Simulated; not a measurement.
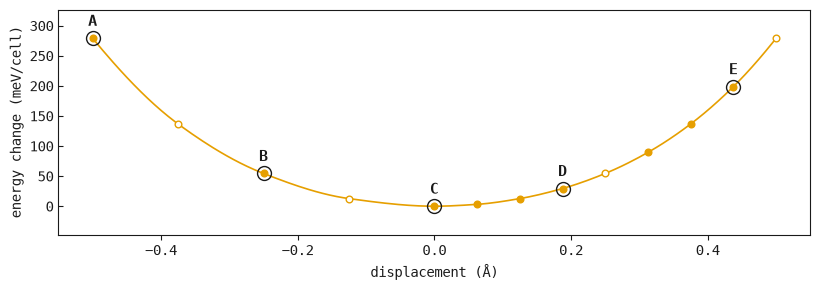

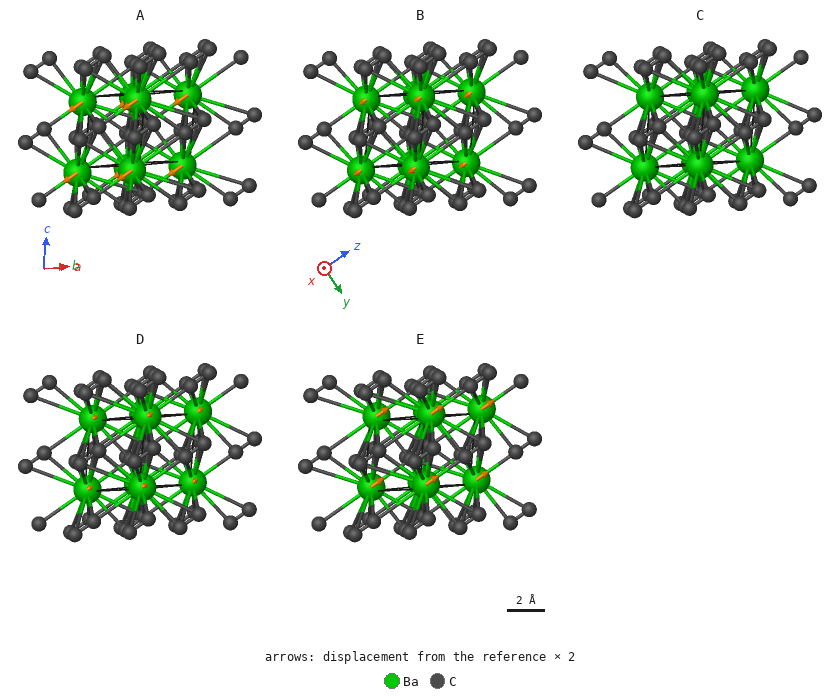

A crystal of BaC$_{2}$ (R-3m): the whole Ba sublattice is shifted rigidly, along Cartesian [0 0 1], all else fixed. The lettered frames are marked on the plot. Hollow markers are points alike by symmetry, not computed again. A ball-and-stick model of the cell of the calculation, seen from a free direction. Orange arrows: displacements from the reference.

The calculation used DFT PBE, scalar-relativistic, plane waves, PAW. Settings: plane-wave cutoff 420 eV; k-point mesh 9 × 9 × 9; occupations gaussian; smearing width 0.05 eV; no spin polarisation. Energies (free energies at the smearing named) are counted from the cell as listed in its source, which wasn't relaxed.

Describe the profile.

Answer. The lowest computed point lies at the displacement 0.00 Å (0.0 meV/cell). The end points stand at 279.1 meV/cell (−0.50 Å) and 279.1 meV/cell (0.50 Å). The curvature at zero is about 1.6 eV/Å² per cell. The well is symmetric. The distortion takes the space group from R-3m to R3m.

Timing: 9 of the runs behind this (PBE single point; inputs of 3 atoms) took 2.1 to 4 s of wall time each (median 3.7 s), on one thread (processor not recorded). The program was a development build.
